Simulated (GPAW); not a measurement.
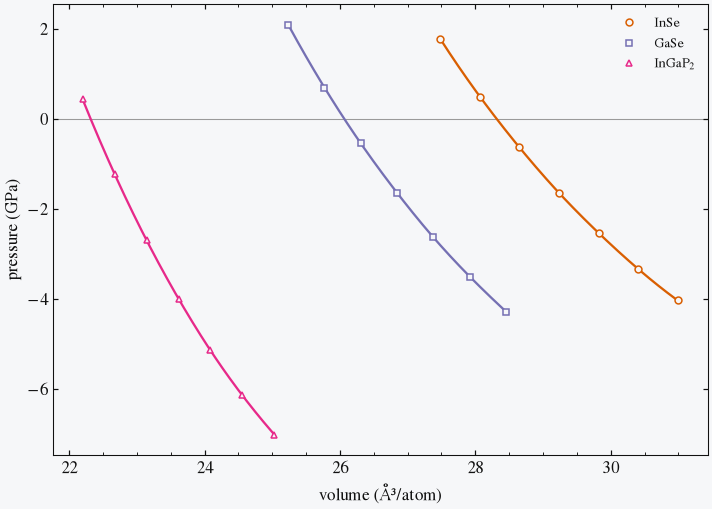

The picture above shows the pressure against volume, with one curve for each compound, for GaSe, InGaP₂ and InSe (all in space group R3m (No. 160)).

Method: PAW DFT in plane waves, on a grid or in atomic orbitals, no spin polarisation; energies at scaled volumes of the given cell, shape and fractions fixed, counted from the fit's minimum, third-order Birch-Murnaghan fit (GPAW 26.7.0). Level: LDA.

occupations Fermi–Dirac; smearing width 0.05 eV; potentials GPAW PAW data sets (gpaw data 1.2.1); wave cutoff 600 eV.

Settings that differ: InSe: k mesh 5×5×5; GaSe: k mesh 6×6×6; InGaP2: k mesh 5×5×5.

Order the curves by fitted equilibrium volume, smallest first.

Answer. InGaP₂ 22.327, GaSe 26.067, InSe 28.330 Å³/atom.

Order the curves by fitted bulk modulus, smallest first.

Answer. InSe 55.3, GaSe 59.9, InGaP₂ 81.5 GPa.

For InSe: read off the course of the pressure.

Answer. It falls from 1.77 GPa at volume 27.48 Å³/atom to −4.04 GPa at 30.99 Å³/atom, and changes sign near 28.32 Å³/atom.

For GaSe: how does the pressure vary with volume?

Answer. It falls from 2.09 GPa at volume 25.23 Å³/atom to −4.29 GPa at 28.46 Å³/atom, and changes sign near 26.07 Å³/atom.

For InGaP₂: read off the course of the pressure.

Answer. It falls from 0.43 GPa at volume 22.20 Å³/atom to −7.02 GPa at 25.03 Å³/atom, and changes sign near 22.32 Å³/atom.

Keep in mind: the atomic fractions, and in a volume scan the shape, are frozen while scaling, which makes layered, chain and framework solids too stiff.

Cost: 3 timed runs behind this (LDA equation of state; inputs of 4 atoms) took 4.6 to 5.6 min of wall time each, on 1 to 4 threads or MPI ranks of various AMD EPYC, Arm Neoverse and Intel Xeon processors. The hosts were shared with other jobs.
